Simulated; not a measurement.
# BeSe (F-43m): levels without and with spin-orbit coupling from a Python script

The task is the levels without and with spin-orbit coupling, for BeSe (F-43m).

All numbers are computed with an electronic-structure code, driven from Python. The levels of theory stand in the script.

### 1 The structure

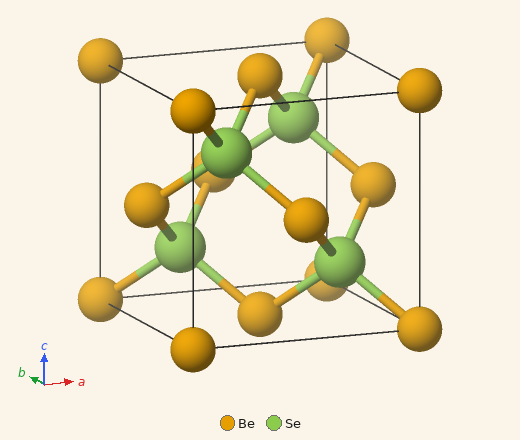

The structure that the script starts from, seen slightly off an axis (beryllium amber, selenium green). The cell is the conventional one. Atoms on cell faces are repeated.

The script holds or builds the structure itself.

### 2 Script

bese.py

```python
import dft as az

system = (
    az.Lattice.from_parameters(3.585031, 3.585031, 3.585031, alpha=60.0, beta=60.0, gamma=60.0)
    .atom('Be', (0.0, 0.0, 0.0))
    .atom('Se', (0.25, 0.25, 0.25))
)

setup = system.calculation()
setup = setup.occupations('fixed').kpoints(6, 6, 6)
setup = setup.functional('PBE').band_table()
for label, variant in (('scalar-relativistic', setup), ('spin-orbit', setup.spin(soc=True))):
    summary = variant.run().report
    zero = summary['band_edges_ev'][0] if summary.get('band_edges_ev') else summary['fermi_energy_ev']
    near = [round(e - zero, 3) for e in summary['eigenvalues_ev'][0] if abs(e - zero) < 3]
    print(label)
    print('  band edges (eV):', [round(e, 3) for e in summary.get('band_edges_ev') or []] or 'none reported')
    print('  levels at k =', summary['kpoints_frac'][0], 'within 3 eV of the zero:', near)
```

### 3 Launch

Command:

```
$ python bese.py
```

Output:

```text
DeckWarning: basis.ecutwfc = 420 eV, auto-derived from the records' recommended cutoffs: set by Be (normal level)
scalar-relativistic
  band edges (eV): [7.56, 10.094]
  levels at k = [0.0, 0.0, 0.0] within 3 eV of the zero: [-0.0, -0.0, 0.0]
spin-orbit
  band edges (eV): [7.704, 10.094]
  levels at k = [0.0, 0.0, 0.0] within 3 eV of the zero: [-0.446, -0.446, -0.0, -0.0, -0.0, 0.0]
```

(Warnings from the package without file and line, repeats left out.)

It took 4.4 s on 1 thread of Arm Neoverse V1, shared host; peak memory 0.43 GiB.

### 4 Run by run

The 2 runs, in the order started:

| run | spin-orbit | energy (eV/atom) | gap on the mesh (eV) | iterations in all | CPU time (s) |
| --- | --- | --- | --- | --- | --- |
| 1 | not set | -2781.6996 | 2.53 | 6 | 0.74 |
| 2 | yes | -2781.7807 | 2.39 | 6 | 3 |

Totals hang on method, basis and potentials, so only like runs compare.

### 5 Results

| quantity | value |
| --- | --- |
| runs compared | 2 |
| gap on the mesh | 2.39 (with spin-orbit coupling) to 2.53 eV (without spin-orbit coupling) |

**Reading.** The gap on the mesh runs from 2.39 eV (with spin-orbit coupling) to 2.53 eV (without spin-orbit coupling). The dearest, run 2 (with spin-orbit coupling), took some 4.1 times as long as run 1 (without spin-orbit coupling). What to keep in mind:
- The computed bands are complete only to about 4.9 eV above the Fermi level.
- Gaps and levels are Kohn-Sham values on a finite set of k-points.
- With spin-orbit coupling each level holds one electron and, with inversion or at time-reversal points, comes in pairs; a window in energy can cut a split set.
